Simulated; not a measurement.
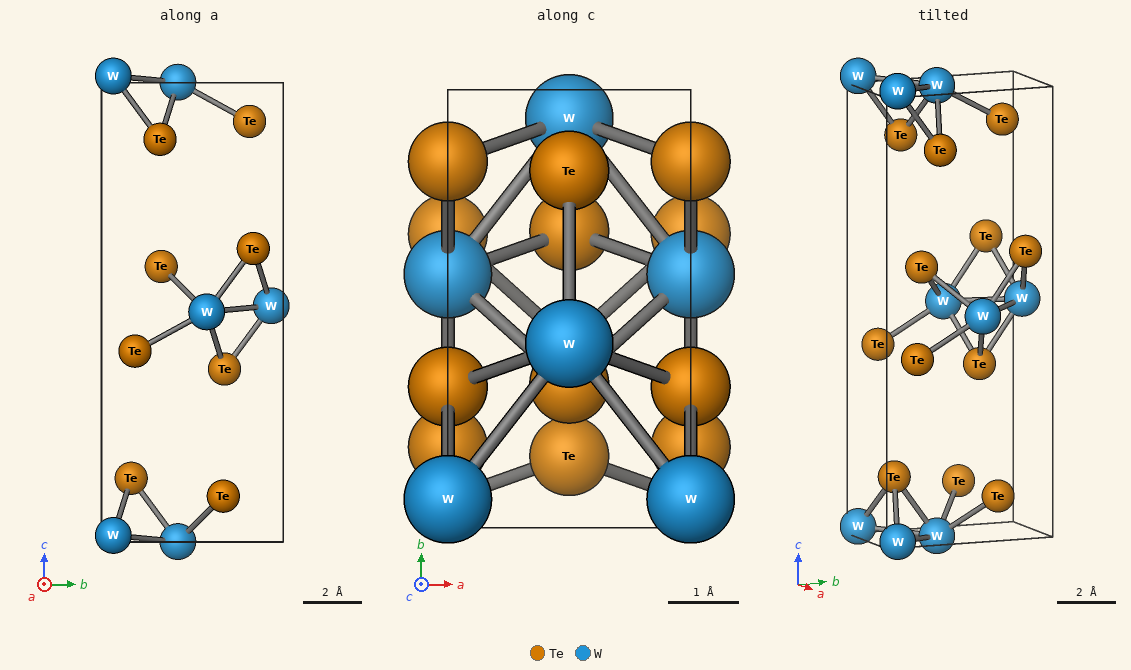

Drawn in the ball-and-stick manner and seen along the a axis, along the c axis and slightly off an axis. One conventional unit cell is framed, with atoms on its boundary repeated. Cell: a = 3.502 Å, b = 6.321 Å, c = 15.989 Å, α = 90.00°, β = 90.00°, γ = 90.00°.

The formula is Te₂W. It belongs to space group Pmn2_1 (No. 31) and has a primitive orthorhombic lattice. There are 12 atoms in the cell: 8 Te, 4 W. The neighbours of Te are three W in a trigonal pyramidal arrangement at about 2.7 to 2.8 Å. Each W has six Te and two W (about 2.7 to 2.8 Å to Te, 2.9 Å to W). Some metal-metal contacts may not be counted. The contacts within bonding distance build Te2W layers parallel to (001).

The initial geometry was a structure listed in the Materials Project. The geometry is the end of a relaxation with DFT PBE, scalar-relativistic, plane waves, PAW.

Time and hardware: the PBE cell relaxation behind this (12 atoms in its input) needed 7.5 min of wall time on 4 threads of Intel Xeon 6975P-C (Granite Rapids), with a peak memory of 2.3 GiB. The host was shared, and the program was a development build.
